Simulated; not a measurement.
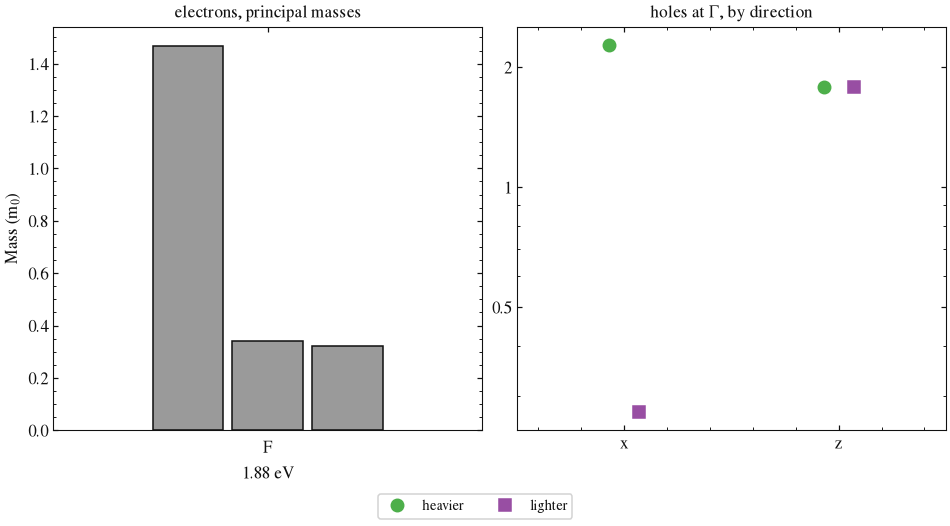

Effective masses at the band extrema of Ca$_{2}$AsI, space group R-3m, 4 atoms in the primitive cell, in a cell relaxed beforehand (a = 4.383 Å, c = 22.361 Å (hexagonal axes)), in units of the free-electron mass, from finite differences of the levels. Left, the three principal masses of each conduction valley, with its energy above the valence top; right, the masses of the bands that meet at the valence top.

r2SCAN, built-in PAW set, no spin polarisation, no spin-orbit coupling, 6×6×6 k mesh, 500 eV cutoff.

Question: What are the masses of the lowest valley?

Answer: It lies at F, 1.88 eV above the valence top, with principal masses 1.47, 0.342 and 0.322. Its 3 equivalent valleys give a density-of-states mass N^(2/3) (m1 m2 m3)^(1/3) = 1.13.

Question: How do the hole masses depend on direction?

Answer: Along x (in the plane) 2.27 and 0.273; along z (along c) 1.78 and 1.78.

Not shown: a further valence band at Γ, 0.567 eV under the top.

Spin-orbit coupling is left out, which matters for I and As. The PAW data sets were made with another functional. LDA, GGA and most meta-GGA functionals understate gaps. Without spin-orbit coupling the bands that meet at the top aren't the heavy and light holes of experiment. An understated gap makes light masses too light.

The run behind this (4 atoms in its input) took 14 s on one thread of Intel Xeon 6975P-C (Granite Rapids), with a peak memory of 0.64 GiB. Command: `dft run input.yaml --threads 1 --pin off --max-ram 3072MiB --backend cpu --events-out ev --progress --plain --runs-dir out`. The host was shared, so the time is rough. The program was a development build.
